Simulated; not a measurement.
ZrSiO

Input file:

```
crystal:
  lattice:
    - [3.2751197699, 0.0, 0.0]
    - [0.0, 3.2751197699, 0.0]
    - [0.0, 0.0, 7.252483563]
  atoms:
    - { symbol: Zr, position: [0.5, 0.0, 0.30841] }
    - { symbol: Zr, position: [0.0, 0.5, 0.69159] }
    - { symbol: Si, position: [0.0, 0.0, 0.0] }
    - { symbol: Si, position: [0.5, 0.5, 0.0] }
    - { symbol: O, position: [0.5, 0.0, 0.611294] }
    - { symbol: O, position: [0.0, 0.5, 0.388706] }
hamiltonian:
  xc: pbe
  pseudopotentials: { kind: paw }
kpoints:
  mp_grid: { grid: [8, 8, 4] }
scf:
  occupations: { method: fermi_dirac, width: 0.05 }
output:
  forces: true
  stress: true
  eigenvalues: true
  write_density: true
  write_potential: true
  elf: true
  volumetric_format: npy
```

Launched as:

```sh
dft run input.yaml --threads 2 --pin off --max-ram 5120MiB --backend cpu --events-out ev --progress --plain --runs-dir out
```

Below, planes, directions and counts refer to the conventional cell (a = 3.28 Å, b = 3.28 Å, c = 7.25 Å, α = 90.00°, β = 90.00°, γ = 90.00°).

Space group P4/nmm; a cell that goes back to a database of computed crystals (as listed there, or changed since), not necessarily the ambient phase; computed pressure about 6 GPa in this cell.

Computed with Kohn-Sham DFT of a periodic cell, PBE, built-in PAW.

The density is the valence pseudo-density of a PAW calculation; it isn't the true density close to the nuclei.

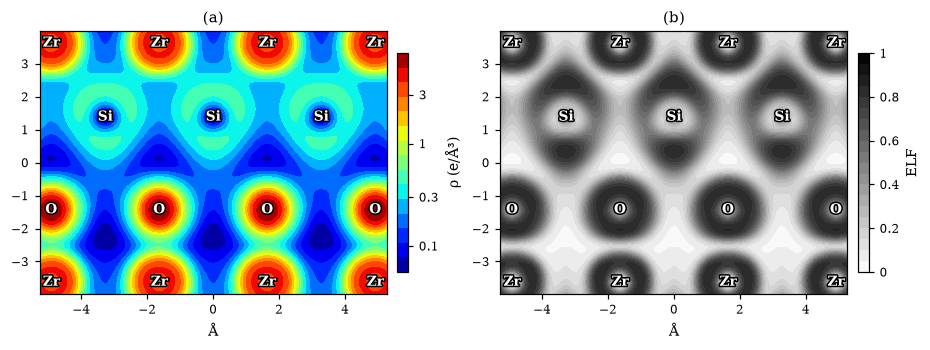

Figure 1. (a) valence pseudo-density; (b) ELF on the (100) plane of the conventional cell.

What do the fields say about this system?

The section cuts through Zr, Si and O sites. Zr–O (2.20 Å): the density is about 0.53 e/Å³ at the midpoint; the ELF peaks at about 0.85 in the valence shell of O, 0.6 Å from its nucleus, and drops to about 0.15 between the two atoms (no localised pair shows between them). Zr–Si (2.77 Å): ρ at the midpoint is about 0.32 e/Å³; the ELF peaks at about 0.75 in the valence shell of Si, 1.0 Å from its nucleus, and is about 0.40 at the midpoint. Between the atoms the lowest density in this plane is 0.06 e/Å³. The features right at Zr lie inside the PAW spheres, where the map follows smoothed inner orbitals and isn't to be read closely.

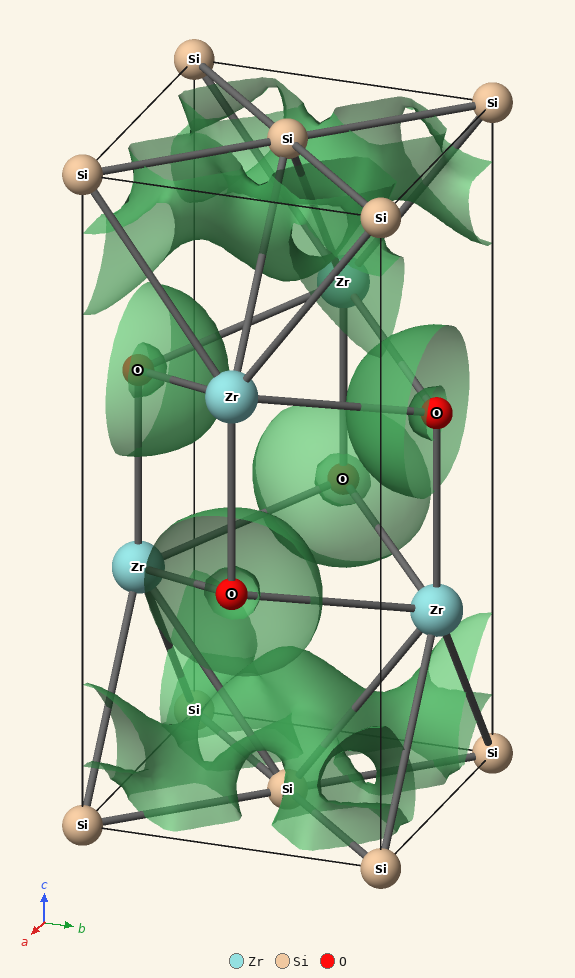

Figure 2. Isosurface of the ELF at 0.6 (green), seen at an oblique angle. Only the valence region is drawn (cores and ρ < 0.01 e/Å³ removed). Sticks mark near contacts.

Identify the bonds, lone pairs and shells in this picture.

At this value the surface marks out two regions wrapped around O (the valence shell of each) and sheets that run through the cell in two directions, counted in one cell of 6 atoms. Any copies at cell faces, edges or corners count once. Profiles from the grid: Si–Si (2.32 Å): the ELF peaks at about 0.80 between the atoms.

Metal or insulator at this level of theory?

It is metallic or semimetallic at this level of theory: no gap opens.

The PBE single point behind this (6 atoms in its input) took 7.4 s of wall time on 2 threads of Arm Neoverse N1, with a peak memory of 0.39 GiB. The host was shared, so the time is rough. The program was a development build.
